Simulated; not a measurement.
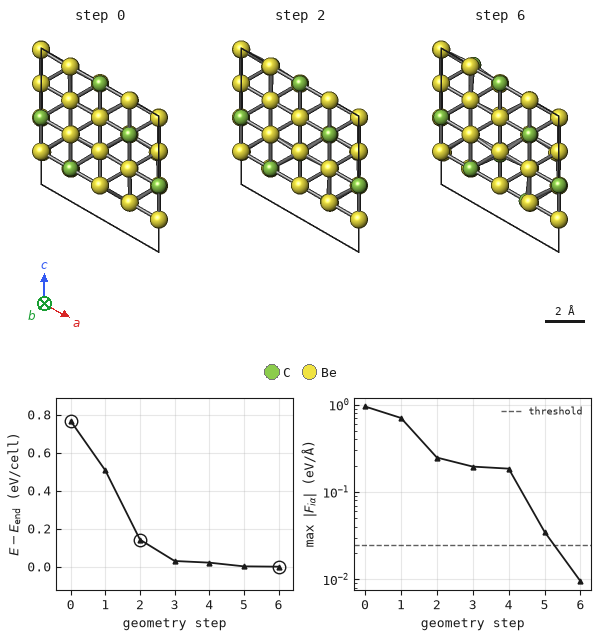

Frames of a relaxation of a defect cell of composition Be$_{31}$C$_{17}$ (cell charge +1), marked on the history of the run. A ball-and-stick model of the cell of the calculation (origin shifted), seen along the b axis.

Case: C on a Be site (c), charge +1, atoms relaxed at the host's cell.

Method: DFT PBE, scalar-relativistic, plane waves, PAW. (plane-wave cutoff 420 eV; k-point mesh 2 × 2 × 2; occupations gaussian; smearing width 0.01 eV; mesh shifted by (0.5, 0.5, 0.5); collinear spin; atoms relaxed in a fixed cell; force threshold 0.025 eV/Å; at most 45 steps)

Q: What happens along the run?

A: The largest moves, 0.25 Å, are those of C atoms. Largest moves by element: C 0.25 Å, Be 0.04 Å. The cell stays as it was. Among the contacts that change: Be–C 1.874 → 2.162 Å, C–C 1.947 → 1.701 Å, Be–C 1.838 → 1.921 Å, Be–C 1.901 → 1.849 Å. Bond angles that change, for instance: C–Be–C 113.5° → 97.4°, C–Be–C 108.6° → 114.7°, C–Be–C 108.5° → 111.7°. The energy falls by 0.766 eV per cell of the calculation in 6 geometry steps. The largest force component goes from 0.95 to 0.0095 eV/Å. The run took 64 s on 4 threads of Arm Neoverse V1, with other jobs on the host, peak memory 1 GiB. From step 0 to 2: C atoms move most (0.17 Å), energy −0.624 eV per cell of the calculation. From step 2 to 6: C atoms move most (0.08 Å), energy −0.142 eV per cell of the calculation.

```json
{"step": "0", "E − E(0), meV/atom": "0.00", "largest force component, eV/Å": "0.9527"}
{"step": "1", "E − E(0), meV/atom": "-5.42", "largest force component, eV/Å": "0.7040"}
{"step": "2", "E − E(0), meV/atom": "-13.00", "largest force component, eV/Å": "0.2479"}
{"step": "3", "E − E(0), meV/atom": "-15.34", "largest force component, eV/Å": "0.1953"}
{"step": "4", "E − E(0), meV/atom": "-15.52", "largest force component, eV/Å": "0.1851"}
{"step": "5", "E − E(0), meV/atom": "-15.93", "largest force component, eV/Å": "0.0349"}
{"step": "6", "E − E(0), meV/atom": "-15.97", "largest force component, eV/Å": "0.0095"}
```

Limits of the set-up: the k-point mesh may be coarse for a cell with partly filled bands; the periodic images lie only 7.5 Å apart, so the values are limited by the cell's size; the cell is charged, on a uniform background, and energies carry no finite-size correction.
